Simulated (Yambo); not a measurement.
System: zincblende BN, space group F-43m (No. 216), 2 atoms in the primitive cell; cubic a = 3.626 Å. Starting point: PBEsol, PseudoDojo 0.4.1 SR PBEsol standard, no spin polarisation, no spin-orbit coupling, 6×6×6 k mesh, 1143 eV cutoff, fixed occupations (Yambo 5.3.0). Many-body step: G0W0 with frequency dependence of W plasmon pole, bands in the response 154, bands in the self-energy 154, cutoff of the response matrix 18 Ry and cutoff of exchange and Vxc 84 Ry.

In PBEsol the smallest gap over these k points is 4.33 eV, with direct gaps of 8.78 eV at Γ and 9.23 eV at X.

What does G0W0 give?

Answer. Over the k points that were corrected, the smallest gap goes from 4.33 eV in PBEsol (Γ to X) to 6.14 eV in G0W0 (Γ to X), a change of +1.81 eV (+42 %). Counted from the valence top, the lowest empty level moves by +2.22 eV at Γ and +1.81 eV at X: a spread of 0.41 eV on a mean of 2.02 eV, so one scissor shift describes this level only roughly. Only two empty levels a point were corrected, so a higher one could drop under them. The top filled level also moves against the valence top, by −0.34 eV at X. The quasiparticle weight (renormalisation factor) lies between 0.81 and 0.85 for the top filled and first empty levels.

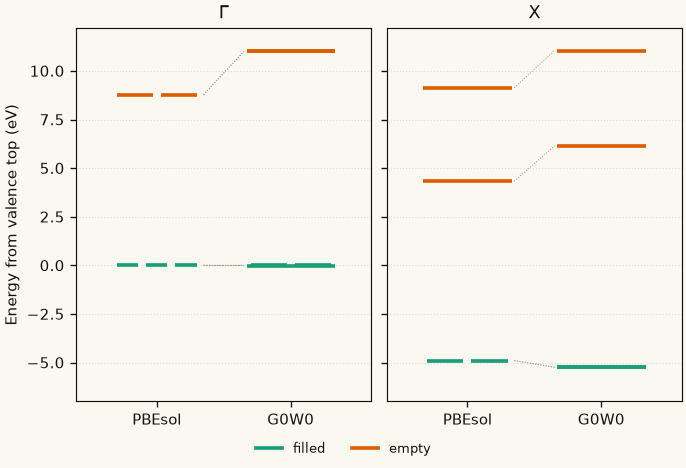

Levels at Γ and X in PBEsol and in G0W0, each set counted from its own valence top. Only the states that were corrected are drawn, so degenerate partners can be missing.

```
k point  PBEsol direct gap (eV)  G0W0 direct gap (eV)
      Γ                    8.78                 11.00
      X                    9.23                 11.37
```

The k mesh is coarse (spacing up to 0.50 Å⁻¹), so the values aren't converged. The usual form of BN is layered hexagonal. Bands, cutoffs and mesh are finite, so these values aren't at the basis limit.

Run time: the Yambo run behind this (2 atoms in its input) needed 8.3 min on one thread of AMD EPYC 7R43 (Zen 3). The host was shared with other jobs, which can slow a run. The ground-state run before it isn't counted.
